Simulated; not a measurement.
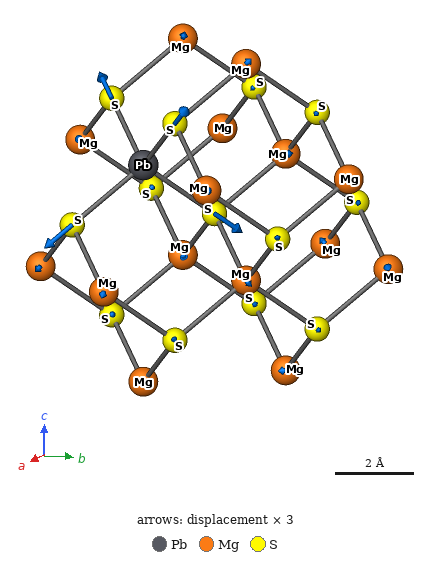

A relaxation of a defect cell of composition Mg15PbS16. The starting structure is drawn; blue arrows show the displacements, magnified 3 times.

A ball-and-stick model of the atoms within 5.0 Å of the atom that moves most (axes of the conventional cell (2 times the calculation's cell) (origin shifted)), seen slightly off an axis. Lengths and directions refer to the drawn axes.

Case: Pb on a Mg site (a), charge +0, atoms relaxed at the host's cell.

The calculation used DFT PBE, scalar-relativistic, plane waves, PAW.

Input
```yaml
crystal:
  lattice:
    - [5.6972139921, 5.6972139921, 5.6972139921]
    - [-5.6972139921, -5.6972139921, 5.6972139921]
    - [5.6972139921, -5.6972139921, -5.6972139921]
  atoms:
    - { symbol: Pb, position: [0.0, 0.25, 0.75] }
    - { symbol: Mg, position: [0.25, 0.0, 0.75] }
    - { symbol: Mg, position: [0.0, 0.5, 0.5] }
    - { symbol: Mg, position: [0.25, 0.25, 0.5] }
    - { symbol: Mg, position: [0.5, 0.0, 0.5] }
    - { symbol: Mg, position: [0.5, 0.75, 0.75] }
    - { symbol: Mg, position: [0.75, 0.5, 0.75] }
    - { symbol: Mg, position: [0.0, 0.0, 0.0] }
    - { symbol: Mg, position: [0.0, 0.75, 0.25] }
    - { symbol: Mg, position: [0.25, 0.5, 0.25] }
    - { symbol: Mg, position: [0.5, 0.25, 0.25] }
    - { symbol: Mg, position: [0.75, 0.0, 0.25] }
    - { symbol: Mg, position: [0.75, 0.75, 0.5] }
    - { symbol: Mg, position: [0.25, 0.75, 0.0] }
    - { symbol: Mg, position: [0.5, 0.5, 0.0] }
    - { symbol: Mg, position: [0.75, 0.25, 0.0] }
    - { symbol: S, position: [0.75, 0.25, 0.75] }
    - { symbol: S, position: [0.0, 0.0, 0.75] }
    - { symbol: S, position: [0.75, 0.5, 0.5] }
    - { symbol: S, position: [0.0, 0.25, 0.5] }
    - { symbol: S, position: [0.25, 0.0, 0.5] }
    - { symbol: S, position: [0.25, 0.75, 0.75] }
    - { symbol: S, position: [0.5, 0.5, 0.75] }
    - { symbol: S, position: [0.75, 0.0, 0.0] }
    - { symbol: S, position: [0.75, 0.75, 0.25] }
    - { symbol: S, position: [0.0, 0.5, 0.25] }
    - { symbol: S, position: [0.25, 0.25, 0.25] }
    - { symbol: S, position: [0.5, 0.0, 0.25] }
    - { symbol: S, position: [0.5, 0.75, 0.5] }
    - { symbol: S, position: [0.0, 0.75, 0.0] }
    - { symbol: S, position: [0.25, 0.5, 0.0] }
    - { symbol: S, position: [0.5, 0.25, 0.0] }
  host:
    lattice:
      - [0.0, 2.848606996, 2.848606996]
      - [2.848606996, 0.0, 2.848606996]
      - [2.848606996, 2.848606996, 0.0]
    atoms:
      - { symbol: Mg, position: [0.0, 0.0, 0.0] }
      - { symbol: S, position: [0.75, 0.75, 0.75] }
basis:
  ecutwfc: 420
  xc_grid: 2
kpoints:
  mp_grid: { grid: [2, 2, 2], shift: [0.5, 0.5, 0.5] }
hamiltonian:
  xc: pbe
scf:
  occupations: { method: gaussian, width: 0.01 }
output:
  forces: true
  stress: false
  eigenvalues: true
  charged_corrections:
    defect_position: [0.0, 0.25, 0.75]
    epsilon: [[6.7205, 0.0, 0.0], [0.0, 6.7205, 0.0], [0.0, 0.0, 6.7205]]
  write_density: true
  write_potential: true
  elf: true
  volumetric_format: npy
relax:
  adjacent_minimum: "off"
  f_tol: 0.025
  max_steps: 45
```

Run as
```bash
dft run input.yaml --threads 4 --pin off --max-ram 6144MiB --backend cpu --events-out ev --progress --plain --runs-dir out
```

Question: Which element moves most?

Answer: Sulfur: up to 0.33 Å, against 0.07 Å for magnesium.

Question: Describe the change and its energy.

Answer: The energy falls by 1.944 eV per cell of the calculation in 3 geometry steps. The largest force component goes from 1.9 to 0.0092 eV/Å. The largest moves, 0.33 Å, are those of S17, S18, S20 and S31. S18 goes along [−1 1 −1]. By element the largest moves are S 0.33 Å, Mg 0.07 Å. Pb stays in place. The cell stays as it was. Near-neighbour distances that change, for instance: Pb1–S17 2.467 → 2.796 Å, Mg10–S31 2.467 → 2.432 Å, Mg11–S27 2.467 → 2.443 Å, Mg13–S19 2.467 → 2.448 Å. Bond angles that change, for instance: S18–Mg2–S22 109.5° → 102.5°, Pb1–S18–Mg2 109.5° → 103.2°, Mg2–S18–Mg8 109.5° → 114.9°. The run took 45 s on 4 threads of Arm Neoverse V1 (shared host), peak memory 1.5 GiB.
